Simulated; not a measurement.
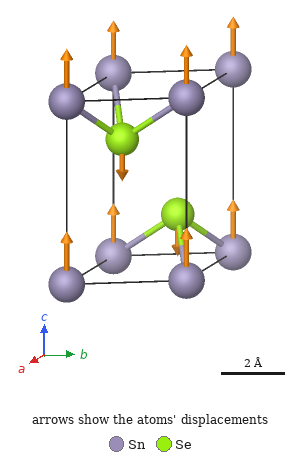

One vibrational mode of crystalline SnSe$_{2}$ at the zone centre. Displacements are drawn as orange arrows; their common scale and sign are arbitrary. A ball-and-stick model of the cell of the calculation, seen slightly off an axis.

Theory: DFT PBE+D3(BJ), scalar-relativistic, plane waves, PAW. Settings: plane-wave cutoff 420 eV; k-point mesh 12 × 12 × 6; occupations gaussian; smearing width 0.03 eV; no spin polarisation.

Frequencies are those without the non-analytic (LO–TO) term.

**Give the symmetry, activity and frequency of this mode.**

This is the A₂u mode at 240 cm⁻¹, the highest optical level, infrared-active by symmetry. The Sn sublattice moves against the Se sublattice, along c; the kinetic energy is shared as Sn 57 %, Se 43 %.

A run of the PBE+D3(BJ) phonon calculation behind this took 33 s (wall time) on 2 threads of Intel Xeon 6975P-C (Granite Rapids), with a peak memory of 0.77 GiB. The host was shared, so the time is rough. The program was a development build.
